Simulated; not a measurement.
# NbPd3 (I4/mmm): convergence with wavefunction cutoff

Aim: find how far wavefunction cutoff must go before the results for NbPd3 settle, at PBEsol. This setting moves, with any that are tied to it; all else stays.

Program: an electronic-structure code. These are calculated values, not measurements. Logs are shortened: lines on timing, memory, paths and dates and some standing lists are left out, and cuts for length are marked.

## Step 1: The structure

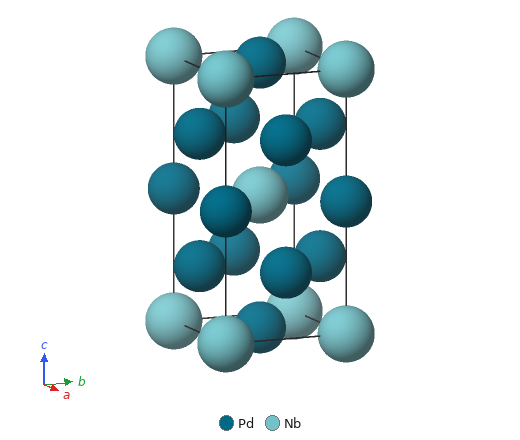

The structure, seen slightly off an axis (palladium blue, niobium teal).

## Step 2: With wavefunction cutoff 200 eV

Input file input.yaml:

```yaml
crystal:
  lattice:
    - [-1.935, 1.935, 3.98]
    - [1.935, -1.935, 3.98]
    - [1.935, 1.935, -3.98]
  atoms:
    - { symbol: Pd, position: [0.5, 0.5, 0.0] }
    - { symbol: Pd, position: [0.25, 0.75, 0.5] }
    - { symbol: Pd, position: [0.75, 0.25, 0.5] }
    - { symbol: Nb, position: [0.0, 0.0, 0.0] }
hamiltonian:
  xc: pbesol
  pseudopotentials: { kind: paw }
kpoints:
  mp_grid: { grid: [8, 8, 8] }
scf:
  occupations: { method: methfessel_paxton, width: 0.05 }
output:
  forces: true
  stress: true
  eigenvalues: true
basis:
  ecutwfc: "200 eV"
```

Potentials or basis: built-in PAW.

Command:

```sh
dft run input.yaml --threads 2 --pin off --max-ram 5632MiB --backend cpu --events-out ev --progress --plain --runs-dir out
```

Wall time 1.8 s (2 threads of Arm Neoverse V1, shared host); peak memory 0.33 GiB.

Results:

- Free energy: -25178.2449 eV
- Pressure: -1.5 GPa
- Band gap on the k mesh: none (metal or under the smearing width)

## Step 3: With wavefunction cutoff 250 eV

input.yaml, as its differences from that of step 2:

```diff
@@ -22,2 +22,2 @@
 basis:
-  ecutwfc: "200 eV"
+  ecutwfc: "250 eV"
```

Potentials or basis: built-in PAW.

Command:

```sh
dft run input.yaml --threads 2 --pin off --max-ram 5632MiB --backend cpu --events-out ev --progress --plain --runs-dir out
```

It took 2.1 s on 2 threads of Arm Neoverse V1, shared host; peak memory 0.34 GiB.

What came out:

- Free energy: -25211.4589 eV
- Pressure: 6.9 GPa
- Band gap on the k mesh: none (metal or under the smearing width)

## Step 4: With wavefunction cutoff 300 eV

input.yaml, as its differences from that of step 3:

```diff
@@ -22,2 +22,2 @@
 basis:
-  ecutwfc: "250 eV"
+  ecutwfc: "300 eV"
```

Command:

```sh
dft run input.yaml --threads 2 --pin off --max-ram 5632MiB --backend cpu --events-out ev --progress --plain --runs-dir out
```

Wall time 2.3 s (2 threads of Arm Neoverse V1, shared host); peak memory 0.36 GiB.

Results:

```yaml
Free_energy: -25216.6542 eV
Pressure: 0.5 GPa
Band_gap_on_the_k_mesh: none (metal or under the smearing width)
```

## Step 5: With wavefunction cutoff 350 eV

input.yaml, as its differences from that of step 4:

```diff
@@ -22,2 +22,2 @@
 basis:
-  ecutwfc: "300 eV"
+  ecutwfc: "350 eV"
```

Command:

```sh
dft run input.yaml --threads 2 --pin off --max-ram 5632MiB --backend cpu --events-out ev --progress --plain --runs-dir out
```

Run time: 2.9 s. Hardware: 2 threads of Arm Neoverse V1, shared host; peak memory 0.37 GiB.

Results:

* Free energy: -25217.2409 eV
* Pressure: 0.9 GPa
* Band gap on the k mesh: none (metal or under the smearing width)

## Step 6: With wavefunction cutoff 400 eV

input.yaml, as its differences from that of step 5:

```diff
@@ -22,2 +22,2 @@
 basis:
-  ecutwfc: "350 eV"
+  ecutwfc: "400 eV"
```

Potentials or basis: built-in PAW.

Command:

```sh
dft run input.yaml --threads 2 --pin off --max-ram 5632MiB --backend cpu --events-out ev --progress --plain --runs-dir out
```

It took 3.6 s on 2 threads of Arm Neoverse V1, shared host; peak memory 0.39 GiB.

The run converged. Its results:

```yaml
Free_energy: -25217.2792 eV
Pressure: 1.0 GPa
Band_gap_on_the_k_mesh: none (metal or under the smearing width)
```

## Step 7: With wavefunction cutoff 450 eV

input.yaml, as its differences from that of step 6:

```diff
@@ -22,2 +22,2 @@
 basis:
-  ecutwfc: "400 eV"
+  ecutwfc: "450 eV"
```

Command:

```sh
dft run input.yaml --threads 2 --pin off --max-ram 5632MiB --backend cpu --events-out ev --progress --plain --runs-dir out
```

Wall time 4.1 s (2 threads of Arm Neoverse V1, shared host); peak memory 0.41 GiB.

The run converged. Its results:

```
Free energy            : -25217.2826 eV
Pressure               : 1.0 GPa
Band gap on the k mesh : none (metal or under the smearing width)
```

## Step 8: With wavefunction cutoff 500 eV

input.yaml, as its differences from that of step 7:

```diff
@@ -22,2 +22,2 @@
 basis:
-  ecutwfc: "450 eV"
+  ecutwfc: "500 eV"
```

Command:

```sh
dft run input.yaml --threads 2 --pin off --max-ram 5632MiB --backend cpu --events-out ev --progress --plain --runs-dir out
```

Run time: 5.2 s. Hardware: 2 threads of Arm Neoverse V1, shared host; peak memory 0.43 GiB.

Results (log left out):

```yaml
Free_energy: -25217.2856 eV
Pressure: 1.0 GPa
Band_gap_on_the_k_mesh: none (metal or under the smearing width)
```

## Step 9: With wavefunction cutoff 600 eV

input.yaml, as its differences from that of step 8:

```diff
@@ -22,2 +22,2 @@
 basis:
-  ecutwfc: "500 eV"
+  ecutwfc: "600 eV"
```

Potentials or basis: built-in PAW.

Command:

```sh
dft run input.yaml --threads 2 --pin off --max-ram 5632MiB --backend cpu --events-out ev --progress --plain --runs-dir out
```

Wall time 5.8 s (2 threads of Arm Neoverse V1, shared host); peak memory 0.48 GiB.

Results (log left out):

* Free energy: -25217.2868 eV
* Pressure: 1.0 GPa
* Band gap on the k mesh: none (metal or under the smearing width)

## Step 10: With wavefunction cutoff 800 eV

input.yaml, as its differences from that of step 9:

```diff
@@ -22,2 +22,2 @@
 basis:
-  ecutwfc: "600 eV"
+  ecutwfc: "800 eV"
```

Potentials or basis: built-in PAW.

Command:

```sh
dft run input.yaml --threads 2 --pin off --max-ram 5632MiB --backend cpu --events-out ev --progress --plain --runs-dir out
```

What it wrote:

```text
Warning: RAYON_NUM_THREADS=2 ignored (pool sized by the plan → 2); use --threads N
Engine: dft, aarch64-unknown-linux-gnu
Pseudopotentials: kind: paw
Pseudopotential: Pd, paw, valence charge 18, recommended cutoff 420 eV (normal), Pd.paw
Pseudopotential: Nb, paw, valence charge 13, recommended cutoff 420 eV (normal), Nb.paw
Functional definition: PBEsol
  exchange = pbesol_x
  correlation = pbesol_c
Crystal: 4 atoms, lattice volume = 59.608 Å³
Basis set: ecut = 800 eV, 3027 PW (Γ), exchange–correlation on 90×90×90 points (8 copies of the dense FFT grid, shifted against one another)
Bands: 41, of which v1, the nominal top of the filled ones, is band 34 counted from 1 (33 counted from 0)
Symmetry: 16 space group operations
Space group: I4/mmm (ITA 139), of the structure as read, at distance tolerance 3.9e-5 Å
k-points: 59 of 512
Non-local potential: Pd, projectors of the file, l = 0: 2, l = 1: 2, l = 2: 2, l = 3: 1
Non-local potential: Nb, projectors of the file, l = 0: 3, l = 1: 2, l = 2: 2, l = 3: 1
PAW form: soft (Blöchl's): semilocal exchange-correlation on the pseudo side does not see the compensation charge
PAW frozen core: Pd, regenerated for the run's functional, and the local potential with it (the file was generated under x = pbe(κ = 0.804, μ = 0.2195149727645171), c = pbe(β = 0.06672455060314922))
PAW frozen core: Nb, regenerated for the run's functional, and the local potential with it (the file was generated under x = pbe(κ = 0.804, μ = 0.2195149727645171), c = pbe(β = 0.06672455060314922))
PAW one-centre angular grid: Pd, 590 points (default); XC on 64 Gauss nodes
PAW one-centre angular grid: Nb, 590 points (default); XC on 64 Gauss nodes
Initial density: superposition of atomic densities (neutral atoms: chi_scale 0, normalization atom), corrected by the library's trained network
Initial wavefunctions: pseudopotential atomic-orbital guess
Functional: x = pbesol(κ = 0.804, μ = 0.12345679012345678), c = pbesol(β = 0.046)
SCF iter   1: F=—  HF=-25217.302725 eV  |F-HF|=—  |Δ(HF+E_count)|=         —  Δρ=1.08e-2  dr2=6.77e-2  ethr=1.77e-3  ⟨swp⟩=5.8  Hψ=9189  notcnv=0  defer=1
preconditioner: auto → none  [insulator: Δε(μ)=0.059 eV  Ē_g=6.840 eV  σ=0.050 eV  W_gap=0.61  n_scr=14 (ndim 8)  ℏωp=28.5 eV  f_vac=0.000  D(μ)=1.02/eV (n_scr^D=2)  ε∞_Penn≈18.3]
SCF iter   2: F=—  HF=-25217.288502 eV  |F-HF|=—  |Δ(HF+E_count)|=   1.42e-2  S|Δr|=    0.00e0  Δρ=2.20e-3  dr2=1.34e-3  ethr=1.01e-4  ⟨swp⟩=2.0  Hψ=4131  notcnv=0  defer=103
SCF iter   3: F=—  HF=-25217.288372 eV  |F-HF|=—  |Δ(HF+E_count)|=   1.30e-4  S|Δr|=    0.00e0  Δρ=9.66e-4  dr2=3.28e-4  ethr=2.00e-6  ⟨swp⟩=2.4  Hψ=3258  notcnv=0  defer=44
automatic band count: iteration 3 solves 40 bands in place of 41: the levels show a gap, and the empty bands left out lie too high to hold charge; the band table lists the bands solved (type scf.n_extra_bands for more)
SCF iter   4: F=—  HF=-25217.288363 eV  |F-HF|=—  |Δ(HF+E_count)|=   8.99e-6  S|Δr|=    0.00e0  Δρ=5.79e-5  dr2=1.62e-6  ethr=4.89e-7  ⟨swp⟩=1.1  Hψ=2322  notcnv=0  defer=44
SCF iter   5: F=—  HF=-25217.288339 eV  |F-HF|=—  |Δ(HF+E_count)|=   2.41e-5  S|Δr|=    0.00e0  Δρ=1.57e-5  dr2=5.11e-8  ethr=1.49e-10  ⟨swp⟩=7.2  Hψ=10750  notcnv=0
SCF iter   6: F=-25217.288339 eV  HF=-25217.288339 eV  |F-HF|=4.14e-9  |Δ(HF+E_count)|=   8.68e-9  S|Δr|=    0.00e0  Δρ=3.25e-6  dr2=5.04e-9  ethr=7.62e-11  ⟨swp⟩=2.0  Hψ=8530  notcnv=0
SCF 1 converged in 6 iterations: F = -25217.288339 eV  dr2 = 5.04e-9
SCF converged after 6 iterations
Stability not checked: this state was not tested for a lower state beside it, because cold or Methfessel-Paxton smearing, or corrected tetrahedra, fill the levels in a way that the test cannot read (fill_not_monotonic; see scf.lower_state_search)
Free energy (F): -25217.288339 eV
Harris-Foulkes:  -25217.288339 eV  (|F-HF|=4.14e-9)
Internal energy: -25217.288232 eV  (E = F + TS)
E sigma→0 (E₀):  -25217.288312 eV
Entropy (-TS):   -0.000106 eV (-0.027 meV/atom)
Fermi energy:    20.854690 eV
--- Per-component energies (eV) ---
  E_band       = -441.093018
  E_kinetic    = 1937.614727
  E_local      = -6025.424333  (includes V_loc(G=0)·N_el)
  E_nonlocal   = 773.183848
  E_hartree    = 2409.675251
  E_xc         = -680.690744
  E_vxc        = -850.205001  (∫ρ·V_xc dr)
  E_paw        = -14070.312271  (= ΣΔE_a)
  E_vpaw       = -1095.616016  (= ΣTr[D̂ρ^β])
  E_aug_tail   = 0.000038  (compensation charges beyond the density's cutoff)
  E_ewald      = -9562.431029
  E_core_change = 1.096281  (= ΣΔE_core)
  E_smearing   = -0.000106  (= −TS)
  E_closure    = 0.000000  (closes the sum)
  Σ components = -25217.288339   (vs F -25217.288339, Δ=0.00e0)
--- Forces (eV/Å), atoms counted from 1 ---
  atom   1  Pd     0.00000000     0.00000000     0.00000000
  atom   2  Pd     0.00000000     0.00000000     0.00000000
  atom   3  Pd     0.00000000     0.00000000     0.00000000
  atom   4  Nb     0.00000000     0.00000000    -0.00000000
  max |Σ_I F_I| component: 2.78e-17 eV/Å
--- Stress (GPa, compression-positive) ---
        1.015963       0.000000       0.000000
        0.000000       1.015963       0.000000
        0.000000      -0.000000       0.910350
  P = ⅓ Tr σ = 0.9808 GPa (9.808 kbar)
--- Band table (eV; the first three rows and the last of 59) ---
  k-point 0: bands = ["-63.9459", "-63.8965", "-63.8809", "-34.7650", "-29.7916", "-29.7413", "-29.7413", "-29.7336", "-29.7336", "-29.6874", "-29.5207", "-29.5207", "-29.4347", "-10.8264", "-10.8264", "-10.8119", "13.0165", "14.6944", "15.0523", "15.7660", "15.7806", "16.7603", "16.7603", "16.9954", "16.9954", "17.3428", "18.0364", "18.0364", "18.5572", "18.7615", "19.3786", "20.5170", "21.5063", "21.9975", "22.2267", "22.2267", "23.3612", "23.8629", "29.3524", "29.3524"]
  k-point 1: bands = ["-63.9421", "-63.8993", "-63.8817", "-34.7656", "-29.7875", "-29.7584", "-29.7437", "-29.7332", "-29.7081", "-29.6653", "-29.5542", "-29.5190", "-29.4368", "-10.8401", "-10.8308", "-10.8121", "13.4208", "14.9362", "15.3297", "15.9985", "16.0130", "16.4899", "16.6922", "17.0046", "17.0604", "17.5143", "17.9643", "17.9831", "18.5794", "18.7682", "19.1978", "20.1817", "20.7278", "21.5265", "21.6208", "22.1843", "23.0227", "25.2507", "28.4694", "28.5051"]
  k-point 2: bands = ["-63.9326", "-63.9063", "-63.8842", "-34.7659", "-29.7942", "-29.7882", "-29.7371", "-29.7355", "-29.6356", "-29.6336", "-29.6274", "-29.5155", "-29.4430", "-10.8624", "-10.8412", "-10.8124", "14.4734", "15.4182", "15.8632", "15.9202", "16.1496", "16.5598", "16.6059", "16.9355", "17.7275", "17.7858", "17.9792", "17.9941", "18.1804", "18.6120", "18.7923", "19.6346", "19.9459", "20.9171", "21.2594", "22.0167", "22.4044", "25.8105", "26.4525", "28.1698"]
  k-point 58: bands = ["-63.9361", "-63.8965", "-63.8907", "-34.7698", "-29.8088", "-29.8088", "-29.7266", "-29.6849", "-29.6549", "-29.6549", "-29.5317", "-29.5317", "-29.4947", "-10.8293", "-10.8222", "-10.8222", "14.5517", "14.7802", "15.0704", "15.0704", "15.1789", "15.2400", "15.9395", "16.2538", "18.0529", "18.5252", "18.5252", "18.7957", "19.3890", "19.3890", "19.5055", "19.7919", "20.5152", "22.4651", "22.8050", "22.9991", "22.9991", "23.7418", "23.8920", "23.8920"]
```

Wall time 7.7 s (2 threads of Arm Neoverse V1, shared host); peak memory 0.58 GiB.

Results:

- Free energy: -25217.2883 eV
- Pressure: 1.0 GPa
- Band gap on the k mesh: none (metal or under the smearing width)

## Step 11: The series at a glance

```tsv
wavefunction cutoff	energy less the tightest run, at zero smearing (meV/atom)	pressure (GPa)	SCF cycles	CPU time (s)	peak memory (GiB)
200 eV	9760.85	-1.46	7	3.4	0.33
250 eV	1457.34	6.93	7	4	0.34
300 eV	158.52	0.48	6	4.5	0.36
350 eV	11.87	0.94	6	5.7	0.37
400 eV	2.28	1.02	6	7.1	0.39
450 eV	1.43	1.01	6	8.1	0.41
500 eV	0.69	0.99	6	10	0.43
600 eV	0.39	0.98	6	12	0.48
800 eV	0.00	0.98	6	15	0.58
```

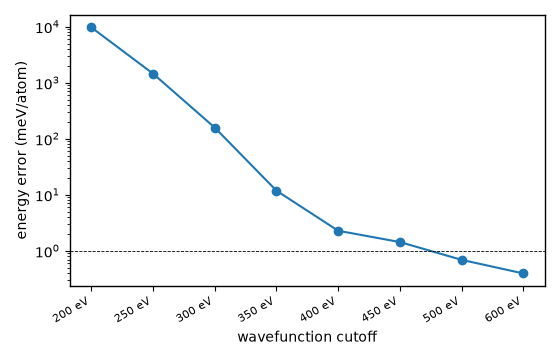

Size of the energy error against the tightest run, which is left out; errors under 0.01 meV/atom are drawn at 0.01, and the dashed line marks 1 meV/atom.

Against the tightest run, the energy stays within 1 meV/atom from 500 eV on; the pressure stays within 0.1 GPa from 350 eV on. The tightest run that finished is the yardstick and may itself not be fully converged.

Caveats: the PAW data sets come from PBE, with cores solved anew for the run's functional, which leaves a small shift of forces and pressure.
